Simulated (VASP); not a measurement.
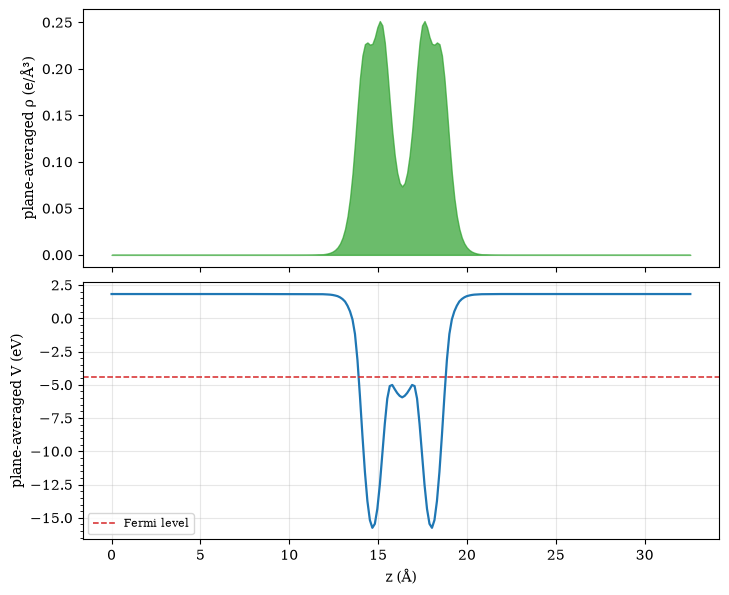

Figure. MgI$_{2}$ (slab). Plane average of the electrostatic potential energy of an electron and of the valence electron density across the slab.

The calculation used Kohn-Sham DFT of a periodic cell, PBE with D3(BJ), VASP PAW PBE potentials, recommended (VASP).

**How far above the Fermi level of the calculation is the vacuum level?**

6.3 eV. The slab has a gap, so where the Fermi level lies in it, or at its edge, is a convention, and this isn't a work function in the metallic sense.

**How thick is the slab, and how wide the vacuum?**

The outermost nuclei are 3.4 Å apart, in 3 atomic planes; the rest of the cell's height, 29.3 Å, is vacuum.

Run time: the PBE+D3(BJ) single point behind this (3 atoms in its input) took 3.2 min of wall time on one MPI rank of Intel Xeon Platinum 8175M (Skylake/Cascade Lake). The host was shared with other jobs, which can slow a run.
